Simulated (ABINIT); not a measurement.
Convergence test: the k-point mesh is varied and all else is held.
System: SnS$_{2}$ (P-3m1, 3 atoms in the cell).
Method: ABINIT 10.8.3, Kohn-Sham DFT of a periodic cell, PBE, JTH PAW PBE v2.0; cutoff 544.23 eV, Fermi–Dirac smearing of 0.05 eV.
ΔE is the free energy less its value at the densest setting, 10×10×6.
Dashed lines or grey bands mark the tolerance: 1 meV/atom.
The atoms sit off their equilibrium sites.
Values: 3×3×2, 5×5×3, 6×6×4 and 10×10×6.

**How do the results converge (to 1 meV/atom)?**

The free energy at the last setting but one, 6×6×4, is still more than 1 meV/atom from the densest setting's value, so the scan doesn't show it converged. It is off by 110 meV/atom at 3×3×2, 7.6 meV/atom at 5×5×3 and 2 meV/atom at 6×6×4 (always above it). The system has a gap at this level.

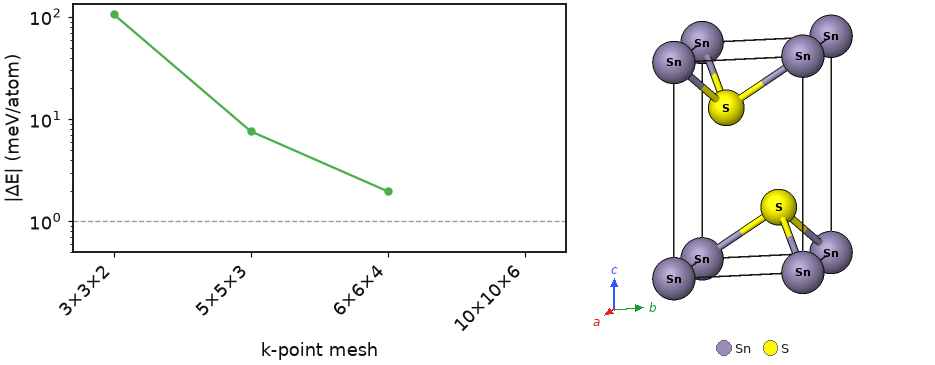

Beside the plot: the structure.

Time and hardware: 4 timed runs behind this (PBE single point; inputs of 3 atoms) took 11 to 84 s of wall time each, on one thread of Arm Neoverse V1. Launch command: `abinit run.abi > log 2>&1`. The hosts were shared with other jobs.
